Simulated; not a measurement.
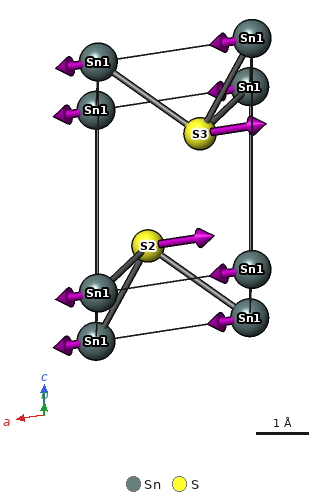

Lattice vibrations of crystalline SnS₂ relaxed at 30 GPa, at the zone centre. The optical levels lie at 265 (×2), 331 (×2), 358, 366 cm⁻¹. One mode is drawn. The purple arrows give the relative displacements of the atoms. A ball-and-stick model of the cell of the calculation, seen from a free direction.

Level of theory: DFT LDA, scalar-relativistic, plane waves, PAW. Settings: plane-wave cutoff 420 eV; k-point mesh 12 × 12 × 10; occupations fermi dirac; smearing width 0.15 eV; target pressure 30 GPa; no spin polarisation.

The frequencies depend somewhat on the k-mesh and the smearing.

Question: To which level does it belong?

Answer: The level at 265 cm⁻¹. This is the E_u mode (doubly degenerate; one member of the set is drawn), the lowest optical level, infrared-active by symmetry. The S sublattice moves against the Sn sublattice, along a; the kinetic energy is shared as S 65 %, Sn 35 %. In this calculation the crystal has no gap, so free carriers would screen its infrared response.

Timing: the LDA phonon run behind this took 59 s of wall time on one thread of Intel Xeon 6975P-C (Granite Rapids), with a peak memory of 1.3 GiB. Launch command: `dft run input.yaml --threads 1 --pin off --max-ram 3072MiB --backend cpu --events-out ev --progress --plain --runs-dir out`. The host was shared, and the program was a development build.
